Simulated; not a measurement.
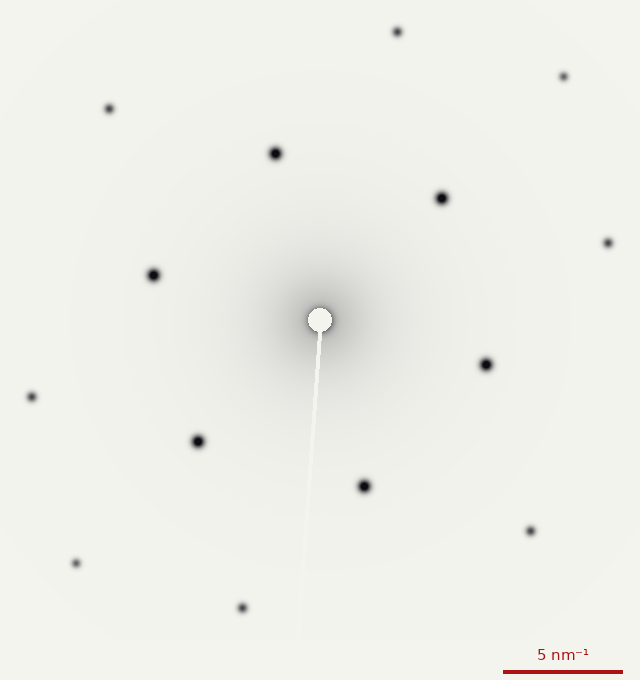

Computed electron diffraction pattern, 120 kV, single scattering only, B = 0.8 Å².

Phase: Re, space group R-3m (No. 166), a = 2.753 Å, c = 19.961 Å (hexagonal axes). Structure: coordinates from a relaxation with DFT PBEsol, scalar-relativistic, plane waves, PAW.

| atom | site | symmetry | x | y | z |
| --- | --- | --- | --- | --- | --- |
| Re | 3a | -3m | 0.0000 | 0.0000 | 0.0000 |
| Re | 6c | 3m | 0.0000 | 0.0000 | 0.2222 |

### Which low-index zone axis gives this pattern?

The spots form a hexagonal net with both shortest vectors at d = 1.38 Å, 60.0° apart. They index as 2 -1 0 and 1 1 0, so the zone axis is [001].

### Which reflections of this zone are missing, and why?

The lattice centring (R) removes all reflections that break −h + k + l = 3n.

Run time: the PBEsol cell relaxation behind this (3 atoms in its input) needed 6.4 min on one thread (processor not recorded). The program was a development build.
